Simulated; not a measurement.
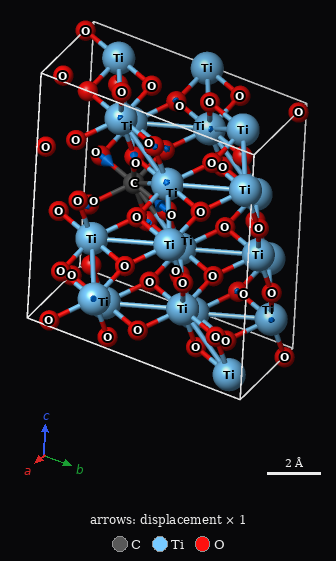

A relaxation of a defect cell of composition Ti₁₇CO₃₆. The starting structure is drawn; blue arrows show the displacements, at their true length.

Style: ball-and-stick. Shown: the cell of the calculation (origin shifted), slightly off an axis.

These are results of DFT PBE, scalar-relativistic, plane waves, PAW, not measurements. Set-up: plane-wave cutoff 420 eV; k-point mesh 2 × 2 × 2; occupations gaussian; smearing width 0.02 eV; mesh shifted by (0.5, 0.5, 0.5); no spin polarisation; atoms relaxed in a fixed cell; force threshold 0.03 eV/Å; at most 40 steps.

### Which element moves most?

Oxygen: up to 0.81 Å, against 0.24 Å for titanium.

### What happened in the run?

After 11 accepted moves (12 points after the start) the energy has fallen by 4.849 eV per cell of the calculation. Largest force component: 1.9 eV/Å at the start, 0.026 eV/Å at the end. 1 step only repeated the SCF at the same geometry. The largest moves, 0.81 Å, are those of O atoms. Largest moves by element: O 0.81 Å, Ti 0.24 Å. C stays in place. The cell stays as it was. Some distances before and after: C–O 2.002 → 1.192 Å, O–Ti 1.946 → 2.372 Å, O–Ti 2.002 → 2.340 Å, C–O 1.946 → 2.216 Å. Among the angles between lasting bonds that change: Ti–O–Ti 154.9° → 124.6°, Ti–O–Ti 154.9° → 169.0°, Ti–O–Ti 154.9° → 142.7°. Cost: 7.1 min on 8 threads of Arm Neoverse N1, with other jobs on the host, peak memory 2.7 GiB.
